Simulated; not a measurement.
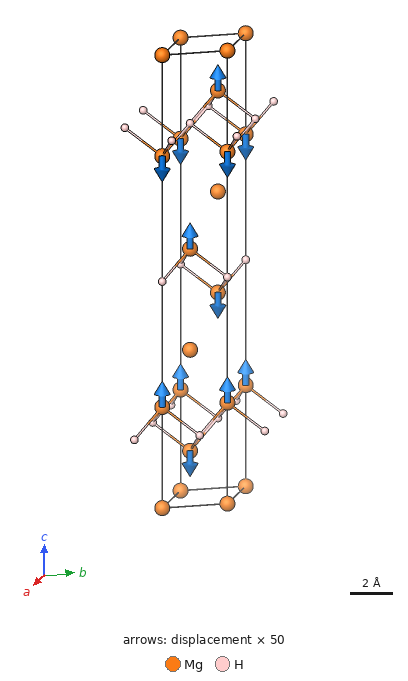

A relaxation of crystalline Mg$_{3}$H (set up in R-3m). The starting structure is drawn; blue arrows show the displacements (the part carried along by the change of the cell is left out), 50 times their true length.

The picture is a ball-and-stick view of the conventional cell (3 times the calculation's cell), seen slightly off an axis. Lengths and directions refer to the drawn axes.

Case: 1 H put on empty site 1 of 1 host cells, relaxed.

The calculation used an electronic-structure code, DFT PBE, scalar-relativistic, plane waves, PAW. Set-up: plane-wave cutoff 420 eV; k-point mesh 12 × 12 × 12; occupations gaussian; smearing width 0.1 eV; no spin polarisation; cell and atoms relaxed; force threshold 0.025 eV/Å; at most 70 steps.

**Atoms of which element are displaced furthest, and by how much?**

Magnesium: up to 0.027 Å, against 0.000 Å for hydrogen.

**Describe the change and its energy.**

Over 2 accepted moves (3 points after the start) the energy falls by 0.8 meV per atom. The largest force component goes from 0.11 to 0.0044 eV/Å. The pressure goes from 0.04 to −0.02 GPa. The SCF was repeated once at an unchanged geometry on a basis and grid sized afresh for the cell, which shifted the energy by less than 0.05 meV per atom at most. The largest moves relative to the cell, 0.027 Å, are those of Mg atoms. H stays in place. The drawn cell changes at constant volume: a = b 3.246 → 3.238 Å (−0.2 %), c 22.709 → 22.825 Å (+0.5 %). Some distances before and after: H–Mg 2.270 → 2.285 Å. The space group stays R-3m (No. 166). Cost: 7 s on 2 threads of AMD EPYC 9R45 96-Core Processor (Zen 5) (shared host), peak memory 0.56 GiB.

Limits of the set-up: without a dispersion correction the spacing of layers or molecules that only dispersion holds together is unreliable.
